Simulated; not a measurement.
Start from this file.

```
Nb N
1.0
     2.98333    0.00000    0.00000
    -1.49166    2.58364    0.00000
     0.00000    0.00000    5.56874
Nb N
2 2
Direct
  0.33333 0.66667 0.25000
  0.66667 0.33333 0.75000
  0.00000 0.00000 0.00000
  0.00000 0.00000 0.50000
```

**What does this file describe?**

The formula is NbN. The lattice is primitive hexagonal and the space group P6_3/mmc (No. 194). The structure is of the kind named anti-NiAs type. One cell contains 2 Nb, 2 N, 4 atoms in all.

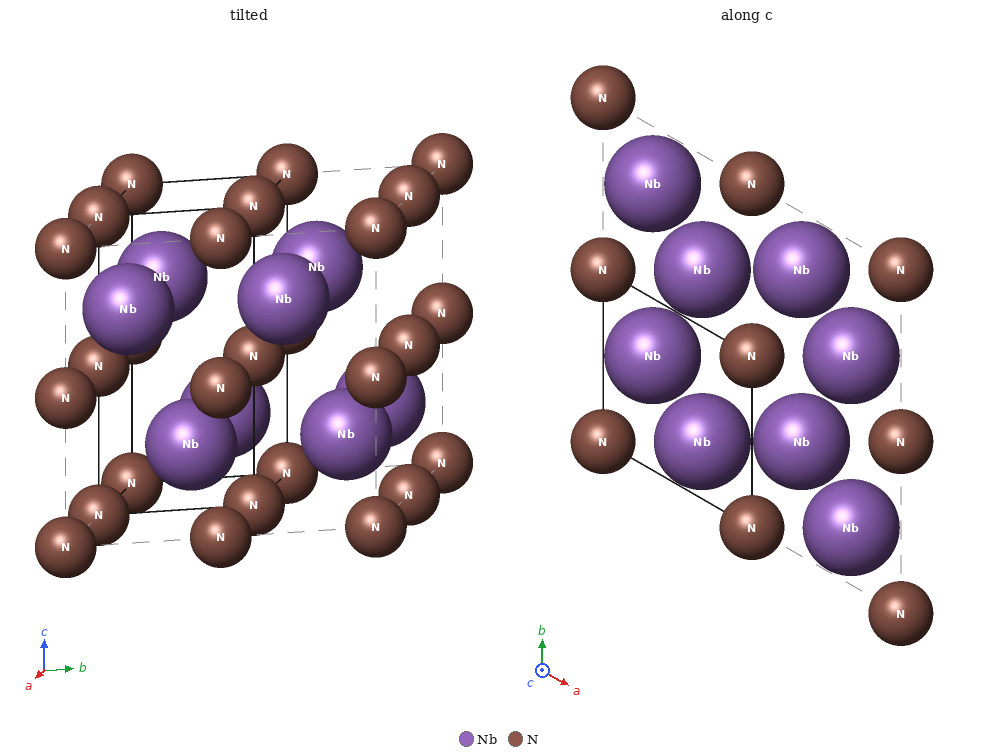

A spheres-only rendering, viewed slightly off an axis and along the c axis. The picture spans 2×2×1 cells, one conventional unit cell being drawn with solid lines. Colours: niobium purple, nitrogen brown.

It goes back to a structure as deposited in the Crystallography Open Database. The picture shows the end point of a geometry optimisation with DFT PBE, scalar-relativistic, plane waves, PAW.

Time and hardware: a run of the PBE cell relaxation behind this (4 atoms in its input) took 62 s of wall time on one thread of Arm Neoverse V2, with a peak memory of 0.42 GiB. The host was shared, so the time is rough. The program was a development build.
